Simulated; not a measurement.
## Single-point calculation of GaP

The run: single-point calculation of GaP (2 atoms in the cell). Method and program: DFT, LDA, plane waves, PAW, no spin polarisation.

The structure derives from a Materials Project entry. Some settings of this run were made unusual or wrong on purpose. Figures and captions count atoms from 1; the log counts them from 0 in places.

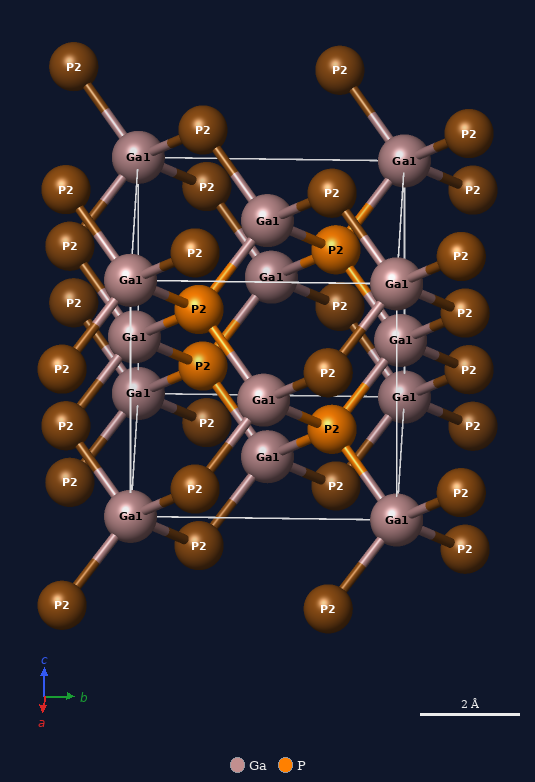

The input geometry (ball-and-stick view of the cell 4 times as large as that of the calculation, set on its symmetry axes, seen at an oblique angle; neighbours outside the cell are drawn fainter; atoms are numbered from 1 in the order of the input). Near neighbours in the crystal (not all of them lie inside the picture): Ga has 4 P at 2.33 Å; P has 4 Ga at 2.33 Å.

### The input
```yaml
crystal:
  lattice:
    - [0.0, 2.6956551201, 2.6956551201]
    - [2.6956551201, 0.0, 2.6956551201]
    - [2.6956551201, 2.6956551201, 0.0]
  atoms:
    - { symbol: Ga, position: [0.0, 0.0, 0.0] }
    - { symbol: P, position: [0.75, 0.75, 0.75] }
basis:
  ecutwfc: 420
kpoints:
  mp_grid: { grid: [8, 8, 8] }
hamiltonian:
  xc: lda
scf:
  occupations: { method: gaussian, width: 0.02 }
  mixing: { algorithm: anderson, beta: 0.005, ndim: 1 }
  max_iter: 50
output:
  forces: true
  eigenvalues: true
  stress: true
```

Hardware: 4 threads of Intel Xeon @ 2.70GHz, 189 GiB of memory available, shared host.

Launch command:
```bash
dft run input.yaml --threads 4 --pin off --max-ram 8192MiB --backend cpu --events-out ev --progress --plain --runs-dir out
```

### Log
```
Engine: dft, x86_64-unknown-linux-gnu
Pseudopotentials: kind: paw
Pseudopotential: Ga, paw, valence charge 13, recommended cutoff 420 eV (normal), Ga.paw
Pseudopotential: P, paw, valence charge 5, recommended cutoff 420 eV (normal), P.paw
Functional definition: SPW92
  exchange = slater_x
  correlation = pw_c
Crystal: 2 atoms, lattice volume = 39.176 Å³
Basis set: ecut = 420 eV, 749 PW (Γ)
Bands: 13, of which v1, the nominal top of the filled ones, is band 9 counted from 1 (8 counted from 0)
Symmetry: 24 space group operations
Space group: F-43m (ITA 216), of the structure as read, at distance tolerance 3.4e-5 Å
k-points: 29 of 512 (time reversal used)
Non-local potential: Ga, projectors of the file, l = 0: 2, l = 1: 2, l = 2: 3, l = 3: 1
Non-local potential: P, projectors of the file, l = 0: 2, l = 1: 2, l = 2: 2
PAW form: soft (Blöchl's): semilocal exchange-correlation on the pseudo side does not see the compensation charge
PAW frozen core: Ga, regenerated for the run's functional, and the local potential with it (the file was generated under x = pbe(κ = 0.804, μ = 0.2195149727645171), c = pbe(β = 0.06672455060314922))
PAW frozen core: P, regenerated for the run's functional, and the local potential with it (the file was generated under x = pbe(κ = 0.804, μ = 0.2195149727645171), c = pbe(β = 0.06672455060314922))
PAW one-centre angular grid: Ga, 590 points (default); XC on 64 Gauss nodes
PAW one-centre angular grid: P, 110 points (default); XC on 64 Gauss nodes
Initial density: superposition of atomic densities (neutral atoms: chi_scale 0, normalization atom), corrected by the library's trained network
Initial wavefunctions: pseudopotential atomic-orbital guess
Functional: x = slater, c = lda
SCF iter   1: F=—  HF=-4433.771591 eV  |F-HF|=—  |Δ(HF+E_count)|=         —  Δρ=6.38e-3  dr2=1.57e-2  ethr=1.77e-3  ⟨swp⟩=6.3  Hψ=2554  notcnv=0
preconditioner: auto → Resta (q_TF=auto, 2.397 Å⁻¹)  ε∞=3.6  [insulator: Δε(μ)=1.372 eV  Ē_g=15.646 eV  σ=0.020 eV  W_gap=1.00  n_scr=14 (ndim 1)  ℏωp=25.2 eV  f_vac=0.009  D(μ)=0.00/eV (n_scr^D=0)  ε∞_Penn≈3.6]
SCF iter   2: F=—  HF=-4433.770459 eV  |F-HF|=—  |Δ(HF+E_count)|=   1.13e-3  Δρ=6.87e-3  dr2=1.58e-2  ethr=8.72e-5  ⟨swp⟩=1.8  Hψ=672  notcnv=0
SCF iter   3: F=—  HF=-4433.770409 eV  |F-HF|=—  |Δ(HF+E_count)|=   5.08e-5  Δρ=6.83e-3  dr2=1.55e-2  ethr=8.72e-5  ⟨swp⟩=1.1  Hψ=381  notcnv=0
SCF iter   4: F=—  HF=-4433.770337 eV  |F-HF|=—  |Δ(HF+E_count)|=   7.19e-5  Δρ=6.79e-3  dr2=1.54e-2  ethr=8.64e-5  ⟨swp⟩=1.2  Hψ=385  notcnv=0
SCF iter   5: F=—  HF=-4433.770284 eV  |F-HF|=—  |Δ(HF+E_count)|=   5.30e-5  Δρ=6.75e-3  dr2=1.52e-2  ethr=8.57e-5  ⟨swp⟩=1.2  Hψ=382  notcnv=0
SCF iter   6: F=—  HF=-4433.770227 eV  |F-HF|=—  |Δ(HF+E_count)|=   5.71e-5  Δρ=6.71e-3  dr2=1.51e-2  ethr=8.44e-5  ⟨swp⟩=1.2  Hψ=389  notcnv=0
SCF iter   7: F=—  HF=-4433.770163 eV  |F-HF|=—  |Δ(HF+E_count)|=   6.40e-5  Δρ=6.67e-3  dr2=1.49e-2  ethr=8.38e-5  ⟨swp⟩=1.3  Hψ=398  notcnv=0
SCF iter   8: F=—  HF=-4433.770099 eV  |F-HF|=—  |Δ(HF+E_count)|=   6.34e-5  Δρ=6.64e-3  dr2=1.47e-2  ethr=8.26e-5  ⟨swp⟩=1.2  Hψ=388  notcnv=0
SCF iter   9: F=—  HF=-4433.770045 eV  |F-HF|=—  |Δ(HF+E_count)|=   5.42e-5  Δρ=6.60e-3  dr2=1.45e-2  ethr=8.18e-5  ⟨swp⟩=1.1  Hψ=381  notcnv=0
SCF iter  10: F=—  HF=-4433.769986 eV  |F-HF|=—  |Δ(HF+E_count)|=   5.90e-5  Δρ=6.56e-3  dr2=1.44e-2  ethr=8.08e-5  ⟨swp⟩=1.2  Hψ=389  notcnv=0
SCF iter  11: F=—  HF=-4433.769932 eV  |F-HF|=—  |Δ(HF+E_count)|=   5.45e-5  Δρ=6.53e-3  dr2=1.42e-2  ethr=7.99e-5  ⟨swp⟩=1.3  Hψ=392  notcnv=0
SCF iter  12: F=—  HF=-4433.769877 eV  |F-HF|=—  |Δ(HF+E_count)|=   5.51e-5  Δρ=6.49e-3  dr2=1.41e-2  ethr=7.90e-5  ⟨swp⟩=1.1  Hψ=382  notcnv=0
SCF iter  13: F=—  HF=-4433.769826 eV  |F-HF|=—  |Δ(HF+E_count)|=   5.07e-5  Δρ=6.45e-3  dr2=1.39e-2  ethr=7.81e-5  ⟨swp⟩=1.2  Hψ=382  notcnv=0
SCF iter  14: F=—  HF=-4433.769772 eV  |F-HF|=—  |Δ(HF+E_count)|=   5.40e-5  Δρ=6.42e-3  dr2=1.37e-2  ethr=7.73e-5  ⟨swp⟩=1.1  Hψ=386  notcnv=0
SCF iter  15: F=—  HF=-4433.769723 eV  |F-HF|=—  |Δ(HF+E_count)|=   4.91e-5  Δρ=6.38e-3  dr2=1.36e-2  ethr=7.64e-5  ⟨swp⟩=1.1  Hψ=382  notcnv=0
SCF iter  16: F=—  HF=-4433.769674 eV  |F-HF|=—  |Δ(HF+E_count)|=   4.85e-5  Δρ=6.35e-3  dr2=1.34e-2  ethr=7.56e-5  ⟨swp⟩=1.1  Hψ=380  notcnv=0
SCF iter  17: F=—  HF=-4433.769622 eV  |F-HF|=—  |Δ(HF+E_count)|=   5.20e-5  Δρ=6.31e-3  dr2=1.33e-2  ethr=7.46e-5  ⟨swp⟩=1.1  Hψ=380  notcnv=0
SCF iter  18: F=—  HF=-4433.769575 eV  |F-HF|=—  |Δ(HF+E_count)|=   4.76e-5  Δρ=6.28e-3  dr2=1.31e-2  ethr=7.39e-5  ⟨swp⟩=1.1  Hψ=379  notcnv=0
SCF iter  19: F=—  HF=-4433.769527 eV  |F-HF|=—  |Δ(HF+E_count)|=   4.75e-5  Δρ=6.24e-3  dr2=1.30e-2  ethr=7.30e-5  ⟨swp⟩=1.1  Hψ=379  notcnv=0
SCF iter  20: F=—  HF=-4433.769481 eV  |F-HF|=—  |Δ(HF+E_count)|=   4.65e-5  Δρ=6.21e-3  dr2=1.29e-2  ethr=7.22e-5  ⟨swp⟩=1.1  Hψ=380  notcnv=0
SCF iter  21: F=—  HF=-4433.769429 eV  |F-HF|=—  |Δ(HF+E_count)|=   5.20e-5  Δρ=6.17e-3  dr2=1.27e-2  ethr=7.14e-5  ⟨swp⟩=1.1  Hψ=382  notcnv=0
SCF iter  22: F=—  HF=-4433.769383 eV  |F-HF|=—  |Δ(HF+E_count)|=   4.59e-5  Δρ=6.14e-3  dr2=1.26e-2  ethr=7.06e-5  ⟨swp⟩=1.1  Hψ=379  notcnv=0
SCF iter  23: F=—  HF=-4433.769338 eV  |F-HF|=—  |Δ(HF+E_count)|=   4.44e-5  Δρ=6.10e-3  dr2=1.24e-2  ethr=6.98e-5  ⟨swp⟩=1.0  Hψ=377  notcnv=0
SCF iter  24: F=—  HF=-4433.769296 eV  |F-HF|=—  |Δ(HF+E_count)|=   4.29e-5  Δρ=6.07e-3  dr2=1.23e-2  ethr=6.91e-5  ⟨swp⟩=1.1  Hψ=380  notcnv=0
SCF iter  25: F=—  HF=-4433.769246 eV  |F-HF|=—  |Δ(HF+E_count)|=   4.94e-5  Δρ=6.04e-3  dr2=1.22e-2  ethr=6.83e-5  ⟨swp⟩=1.2  Hψ=385  notcnv=0
SCF iter  26: F=—  HF=-4433.769202 eV  |F-HF|=—  |Δ(HF+E_count)|=   4.41e-5  Δρ=6.00e-3  dr2=1.20e-2  ethr=6.76e-5  ⟨swp⟩=1.2  Hψ=384  notcnv=0
SCF iter  27: F=—  HF=-4433.769156 eV  |F-HF|=—  |Δ(HF+E_count)|=   4.63e-5  Δρ=5.97e-3  dr2=1.19e-2  ethr=6.67e-5  ⟨swp⟩=1.3  Hψ=386  notcnv=0
SCF iter  28: F=—  HF=-4433.769113 eV  |F-HF|=—  |Δ(HF+E_count)|=   4.29e-5  Δρ=5.94e-3  dr2=1.17e-2  ethr=6.61e-5  ⟨swp⟩=1.2  Hψ=384  notcnv=0
SCF iter  29: F=—  HF=-4433.769073 eV  |F-HF|=—  |Δ(HF+E_count)|=   4.02e-5  Δρ=5.90e-3  dr2=1.16e-2  ethr=6.53e-5  ⟨swp⟩=1.3  Hψ=386  notcnv=0
SCF iter  30: F=—  HF=-4433.769026 eV  |F-HF|=—  |Δ(HF+E_count)|=   4.63e-5  Δρ=5.87e-3  dr2=1.15e-2  ethr=6.46e-5  ⟨swp⟩=1.1  Hψ=380  notcnv=0
SCF iter  31: F=—  HF=-4433.768987 eV  |F-HF|=—  |Δ(HF+E_count)|=   3.98e-5  Δρ=5.84e-3  dr2=1.14e-2  ethr=6.38e-5  ⟨swp⟩=1.0  Hψ=377  notcnv=0
SCF iter  32: F=—  HF=-4433.768931 eV  |F-HF|=—  |Δ(HF+E_count)|=   5.59e-5  Δρ=5.81e-3  dr2=1.12e-2  ethr=5.56e-6  ⟨swp⟩=2.1  Hψ=1447  notcnv=0
Mixer restart at iter 32: flushing history
iteration 32: the SCF's residuals had fallen too slowly under its mixing. It goes on by minimising its free energy, and can end on another state than longer mixing would; under `scf.algorithm: density_mixing` no SCF does so, but by `scf.convergence.dm_fallback`
SCF iter  33: F=—  HF=-4433.765977 eV  |F-HF|=—  |Δ(HF+E_count)|=   2.95e-3  Δρ=1.36e-3  dr2=6.79e-4  ethr=5.56e-6  ⟨swp⟩=3.4  Hψ=3840  notcnv=0
SCF iter  34: F=—  HF=-4433.765550 eV  |F-HF|=—  |Δ(HF+E_count)|=   4.27e-4  Δρ=1.29e-4  dr2=9.68e-6  ethr=3.77e-6  ⟨swp⟩=3.3  Hψ=2072  notcnv=0
SCF iter  35: F=-4433.765545 eV  HF=-4433.765545 eV  |F-HF|=7.61e-10  |Δ(HF+E_count)|=   4.89e-6  Δρ=2.24e-6  dr2=1.89e-9  ethr=5.56e-10  ⟨swp⟩=5.0  Hψ=1922  notcnv=0
SCF iter  36: F=-4433.765545 eV  HF=-4433.765545 eV  |F-HF|=7.56e-10  |Δ(HF+E_count)|=  4.37e-11  Δρ=2.23e-6  dr2=1.89e-9  ethr=1.05e-11  ⟨swp⟩=2.4  Hψ=1508  notcnv=0
SCF 1 converged in 36 iterations: F = -4433.765545 eV  dr2 = 1.89e-9
  greatest PAW one-centre occupation: 0.994 electrons in one spin orbital (limit 2), on the Ga atom at site 0 (counted from 0), in its partial waves of l = 2
```

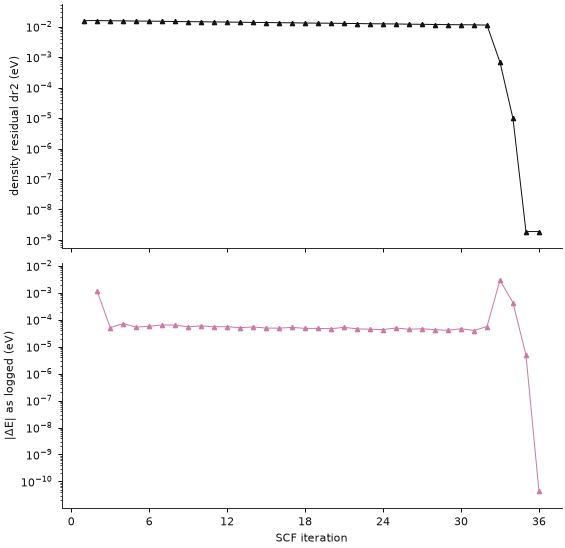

Convergence of the self-consistent field: density residual dr2 and size of the energy change against the SCF iteration. The residual lingers near 0.015 from about step 1 to 32 before it falls again.

```
SCF converged after 36 iterations
Free energy (F): -4433.765545 eV
Harris-Foulkes:  -4433.765545 eV  (|F-HF|=7.56e-10)
Internal energy: -4433.765545 eV  (E = F + TS)
E sigma→0 (E₀):  -4433.765545 eV
Fermi energy:    7.976920 eV
--- Per-component energies (eV) ---
  E_band       = -58.363209
  E_kinetic    = 187.693140
  E_local      = -2183.885778  (includes V_loc(G=0)·N_el)
  E_nonlocal   = 462.042737
  E_hartree    = 1009.030030
  E_xc         = -130.660411
  E_vxc        = -120.347815  (∫ρ·V_xc dr)
  E_paw        = -2452.774845  (= ΣΔE_a)
  E_vpaw       = -421.924815  (= ΣTr[D̂ρ^β])
  E_aug_tail   = -0.000127  (compensation charges beyond the density's cutoff)
  E_ewald      = -1327.056123
  E_core_change = 1.845831  (= ΣΔE_core)
  E_smearing   = -0.000000  (= −TS)
  E_closure    = -0.000000  (closes the sum)
  Σ components = -4433.765545   (vs F -4433.765545, Δ=0.00e0)
--- Forces (eV/Å), atoms counted from 1 ---
  atom   1  Ga    -0.00000000     0.00000000     0.00000000
  atom   2  P      0.00000000    -0.00000000     0.00000000
  max |Σ_I F_I| component: 9.25e-17 eV/Å
--- Stress (GPa, compression-positive) ---
       -0.005114       0.000000       0.000000
        0.000000      -0.005114       0.000000
       -0.000000       0.000000      -0.005114
  P = ⅓ Tr σ = -0.0051 GPa (-0.051 kbar)
--- Band table (eV; the first three rows and the last of 29) ---
  k-point 0: bands = ["-7.4821", "-7.4821", "-7.4821", "-7.3736", "-7.3736", "-5.5087", "7.2616", "7.2616", "7.2616", "9.1425", "11.0385", "11.0385", "11.0385"]
  k-point 1: bands = ["-7.4970", "-7.4769", "-7.4769", "-7.3737", "-7.3737", "-5.2976", "5.5792", "7.0151", "7.0151", "9.7184", "11.4058", "11.4058", "11.6761"]
  k-point 2: bands = ["-7.5295", "-7.4659", "-7.4659", "-7.3723", "-7.3723", "-4.6975", "3.2511", "6.5579", "6.5579", "9.3631", "11.9248", "11.9248", "13.6086"]
  k-point 28: bands = ["-7.5862", "-7.4403", "-7.4167", "-7.3909", "-7.3641", "-2.2470", "0.4738", "3.4834", "3.6264", "11.8600", "12.1655", "13.2566", "13.3182"]
```

### Outcome

| quantity | value |
| --- | --- |
| outcome | converged |
| space group (tolerance 0.01 Å) | F-43m (216) |
| electrons treated | 18 |
| free energy | −4433.7655 eV |
| Fermi energy | 7.977 eV |
| gap on the k-point mesh | 1.43 eV |
| pressure | −0.01 GPa |
| largest force (length of the vector) | under 0.001 eV/Å |
| wall time | 3.1 s (CPU time 9.6 s) |
| peak memory | 0.36 GiB |

### Diagnosis

A setting was made wrong on purpose: mixing far too weak (`scf.mixing`). So small a step barely moves the density in each iteration. The program still converged; that alone doesn't make its numbers results for the intended system.
